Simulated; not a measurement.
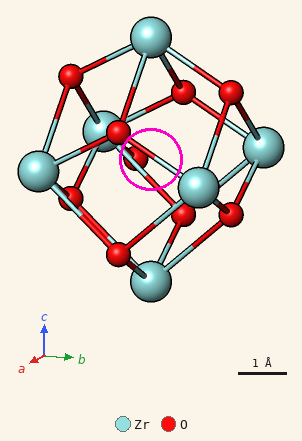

Perfect ZrO2. A ball-and-stick model of the atoms within 3.8 Å of one point, seen slightly off an axis.

Level of theory: DFT PBE, scalar-relativistic, plane waves, PAW. (plane-wave cutoff 420 eV; k-point mesh 2 × 2 × 2; occupations gaussian; smearing width 0.01 eV; collinear spin) The cell is small and the k-mesh coarse, so the numbers are rough. The axes drawn are those of the host's conventional cell.

An extra fluorine atom is put between the host's atoms (an interstitial) at the ringed place, in charge state 0. The supercell has 24 sites, and the atoms are relaxed at the host's cell.

Q: Predict the relaxed surroundings of the defect.

A: The F atom starts with 8 O at 2.08 to 2.43 Å around its place and ends with 3 Zr at 2.22 to 2.30 Å, 5 O at 2.30 to 2.63 Å. Of the host's atoms, an oxygen atom moves furthest from its site, by 0.97 Å. The F atom itself moves 0.77 Å from where it was put. The cell's net moment is 1.00 μB.

The relaxed defect, seen from the same direction:

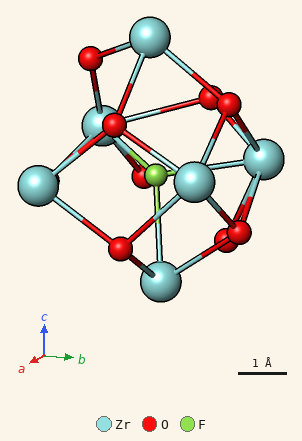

Wall time of the runs, where recorded: PBE single point (24 atoms), 1.1 s on 4 threads of Intel Xeon 6975P-C (Granite Rapids); PBE relaxation (25 atoms), 5.3 min on 4 threads of Intel Xeon Platinum 8488C (Sapphire Rapids). Each time covers all that its run computed. The machines were shared, and the program was a development build.
